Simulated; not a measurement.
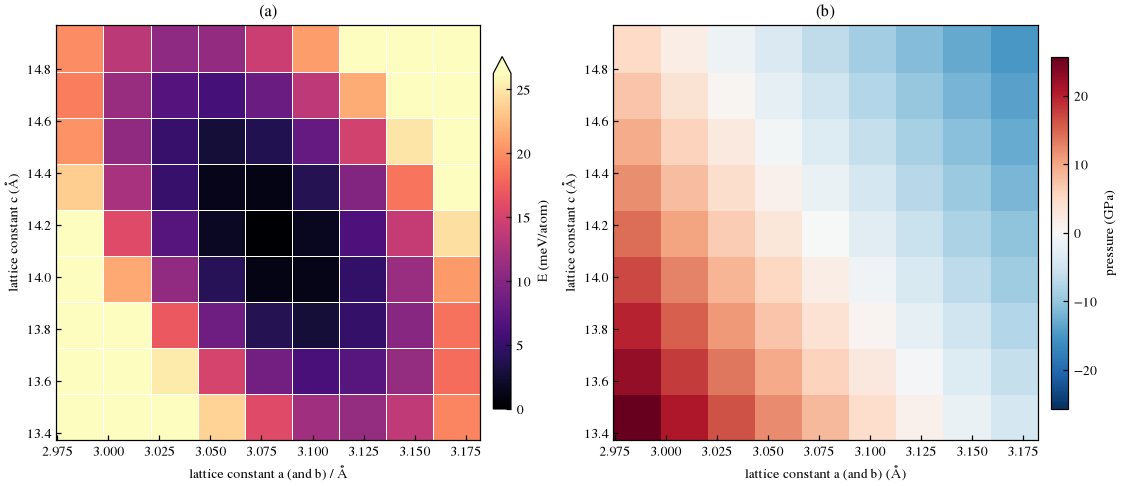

LiRhO2 (R-3m, No. 166; 4 atoms in the cell). 
- The energy is mapped over the lattice constants a and c of the conventional cell.
- First axis: lattice constant a (and b). Second axis: lattice constant c.
- Nothing is relaxed (fractional coordinates fixed).
- Grid: 9 × 9 points.
- Points are written as (first, second).
- Energies: meV/atom, counted from the lowest grid point.
- Level of theory: DFT PBE, scalar-relativistic, plane waves, PAW. Settings: cutoff 520 eV, k-mesh 12×12×12, gaussian smearing 0.05 eV, no spin polarisation.

Panel (a) is the energy; panel (b) is the computed pressure, in GPa.

The picture shows one coloured cell a grid point, one colour for all values above the top of the scale.

> How does the pressure vary over the map, and what is it at the lowest grid point?

It runs from −15.0 GPa at (3.171 Å, 14.878 Å) to 25.7 GPa at (2.986 Å, 13.461 Å). At the lowest grid point, (3.078 Å, 14.169 Å), it is 0.0 GPa.

Run time: the run behind this (4 atoms in its input) took 6.4 min of wall time on one thread of Intel Xeon 6975P-C (Granite Rapids). The host was shared, so the time is rough. The program was a development build.
